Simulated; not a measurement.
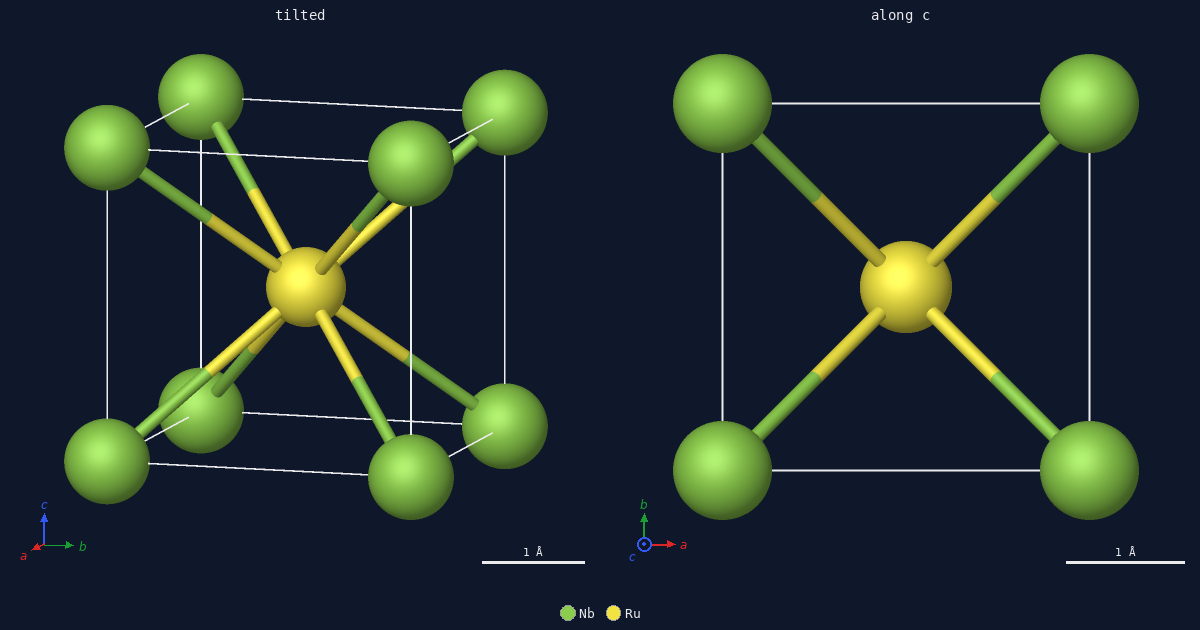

Shown here is a ball-and-stick view of the crystal, taken slightly off an axis and along the c axis. The conventional unit cell is drawn as a box.

NbRu, space group Pm-3m (No. 221), a = 3.13 Å, b = 3.13 Å, c = 3.13 Å, α = 90.00°, β = 90.00°, γ = 90.00°.

Computed with DFT PBEsol, scalar-relativistic, plane waves, PAW. Settings: plane-wave cutoff 420 eV, k-point mesh 14×14×14, Fermi-Dirac smearing of 0.15 eV, no spin polarisation.

### What is the band gap, if any?

No gap: in this calculation bands cross the Fermi level.

### Would the cell expand or shrink if it could?

The computed pressure is 3.0 GPa (compressed: it would expand).

The model was built from a structure as deposited in the Crystallography Open Database. The cell was then strained or its atoms displaced on purpose. It was run through an electronic-structure code as a DFT input.

Timing: the PBEsol elastic-constant run behind this (2 atoms in its input) took 96 s of wall time on one thread of Arm Neoverse V1, with a peak memory of 0.54 GiB. The host was shared, and the program was a development build.
